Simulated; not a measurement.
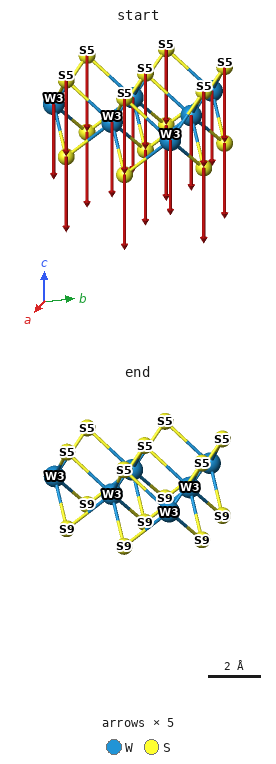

The structure of a crystal of WS2 (set up in P-3m1) before (top) and after (bottom) a relaxation, at one scale. The red arrows give the displacements (the part carried along by the change of the cell is left out), 5 times their true length.

The picture is a ball-and-stick view of the atoms within 5.0 Å of the atom that moves most (axes of the 2 × 2 repeat of the cell, outlined in the plane, without the vacuum), seen slightly off an axis.

The run lets cell and atoms move.

Method: Kohn-Sham DFT of a periodic cell, LDA, built-in PAW.

Input file:
```yaml
crystal:
  lattice:
    - [3.1831225544, 0.0, 0.0]
    - [-1.5915612772, 2.7566649955, 0.0]
    - [0.0, 0.0, 35.1805582101]
  atoms:
    - { symbol: W, position: [0.3333333333, 0.6666666667, 0.59231661] }
    - { symbol: W, position: [0.3333333333, 0.6666666667, 0.2234] }
    - { symbol: W, position: [0.6666666667, 0.3333333333, 0.7766] }
    - { symbol: W, position: [0.6666666667, 0.3333333333, 0.40768339] }
    - { symbol: S, position: [0.3333333333, 0.6666666667, 0.82114964] }
    - { symbol: S, position: [0.3333333333, 0.6666666667, 0.45202369] }
    - { symbol: S, position: [0.6666666667, 0.3333333333, 0.63662107] }
    - { symbol: S, position: [0.6666666667, 0.3333333333, 0.26774184] }
    - { symbol: S, position: [0.3333333333, 0.6666666667, 0.73225816] }
    - { symbol: S, position: [0.3333333333, 0.6666666667, 0.36337893] }
    - { symbol: S, position: [0.6666666667, 0.3333333333, 0.54797631] }
    - { symbol: S, position: [0.6666666667, 0.3333333333, 0.17885036] }
hamiltonian:
  xc: lda
  pseudopotentials: { kind: paw }
kpoints:
  mp_grid: { grid: [10, 10, 1] }
scf:
  occupations: { method: fermi_dirac, width: 0.05 }
output:
  forces: true
  stress: true
  eigenvalues: true
  write_density: true
  write_potential: true
  elf: true
  volumetric_format: npy
relax:
  f_tol: 0.01
  max_steps: 40
  cell: { stress_tol: 0.05 }
```

Command:
```bash
dft run input.yaml --threads 4 --pin off --max-ram 11264MiB --backend cpu --events-out ev --progress --plain --runs-dir out
```

Question: Describe what moved and what it gained.

Answer: The largest moves relative to the cell and the layer's centre, 0.62 Å, are those of S5, S8, S9 and S12. S5 goes along the normal (−c). By element the largest moves are S 0.62 Å, W 0.61 Å. In the plane the drawn cell goes a 6.366 → 6.252 Å (−1.8 %), b 6.366 → 6.252 Å (−1.8 %). Among the contacts that change: W3–W3 3.183 → 3.126 Å, W3–S5 2.415 → 2.385 Å, W3–S9 2.411 → 2.387 Å. The space group stays P-3m1 (No. 164). After 4 accepted moves (6 points after the start) the energy has fallen by 0.237 eV per cell of the calculation. Largest force component: 0.54 eV/Å at the start, 0.0071 eV/Å at the end. The line search rejected the trial step at point 1 of the run, counted from 0. The SCF was repeated once at an unchanged geometry on a basis and grid sized afresh for the cell, which shifted the energy by 2.5 meV per cell of the calculation at most. At step 1 the optimiser overshot: the energy rose above the start, and later steps came back.

Limits of the set-up: without a dispersion correction the spacing of layers or molecules that only dispersion holds together is unreliable.

Run time: the LDA cell relaxation behind this (12 atoms in its input) took 1.8 min on 4 threads of Intel Xeon at 2.5 GHz (Skylake/Cascade Lake), with a peak memory of 0.89 GiB. The host was shared with other jobs. The program was a development build.
